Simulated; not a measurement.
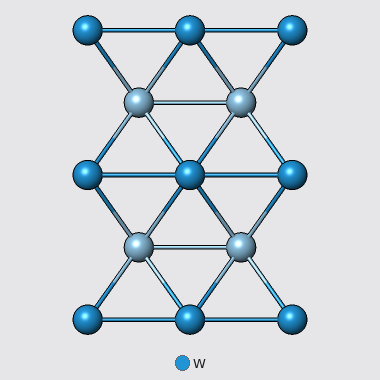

The system is CO on a W(110) slab cut from the Fm-3m phase, its upper half relaxed before the scan (16 atoms of substrate and one adsorbate in a 2 × 2 cell); the picture shows it without the atoms that are moved over the map. CO (O end down) is moved over the surface cell at a fixed height above a rigid substrate; the origin of the map has the adsorbate above W13; the height is held at 3.70 Å. Places are given modulo a cell vector. The map is drawn in real space over the plane of the surface. The grid has 6 × 10 points; 24 points were computed and 36 follow by symmetry. Places are given in fractions of the 1 × 1 surface cell. Energies: meV, counted from the lowest grid point. At a fixed height the lowest place need not be the adsorption site. The runs have no spin polarisation; a magnetic state may lie lower. Method: DFT PBE+D3(BJ), scalar-relativistic, plane waves, PAW. Settings: cutoff 420 eV, k-mesh 5×4×1, gaussian smearing 0.1 eV, no spin polarisation.

Range: position of O17 along the first surface vector from 0.000 to 0.833; position of O17 along the second surface vector from 0.0 to 0.9.

Q: What landscape does the calculation give?

A: The lowest grid point is at the top site over a surface W atom, (0/6, 0/10) of the cell vectors. It is the only kind of minimum in the scanned range. The highest grid point, a fourfold hollow over a second-layer W atom, (3/6, 5/10) of the cell vectors, lies 6.69 meV above the lowest. On the interpolated surface the easiest way out of the lowest well to its copy in the next cell or period passes a barrier of about 3.7 meV.

```csv
"second ↓, first →",0/6,1/6,2/6,3/6,4/6,5/6
9/10,0.18,1.18,3.21,4.24,3.21,1.18
8/10,0.83,1.79,3.73,4.71,3.73,1.79
7/10,1.99,2.87,4.63,5.51,4.63,2.87
6/10,3.19,3.98,5.55,6.33,5.55,3.98
5/10,3.71,4.45,5.94,6.69,5.94,4.45
4/10,3.19,3.98,5.55,6.33,5.55,3.98
3/10,1.99,2.87,4.63,5.51,4.63,2.87
2/10,0.83,1.79,3.73,4.71,3.73,1.79
1/10,0.18,1.18,3.21,4.24,3.21,1.18
0/10,0.00,1.01,3.06,4.10,3.06,1.01
```

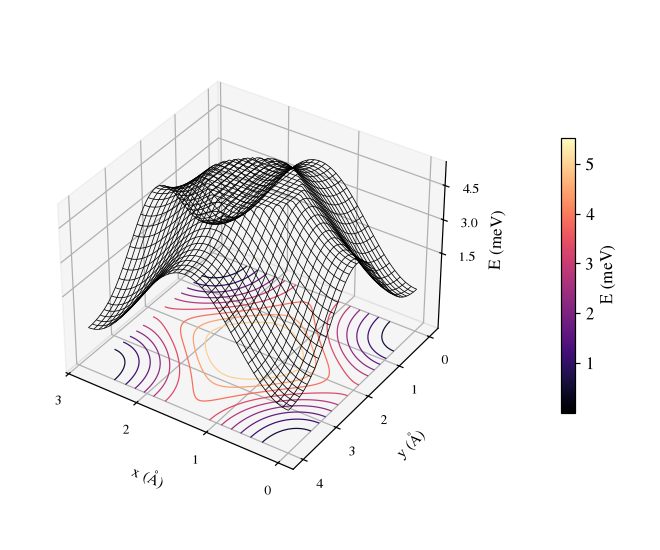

Drawn: a relief with its contours projected below, the highest walls cut off. Between grid points the surface is interpolated.

Time for the 24 points that were run: 14 min on 4 threads of Intel(R) Xeon(R) 6975P-C (Granite Rapids), with other jobs on the host.

PAW datasets: the set soft_1.
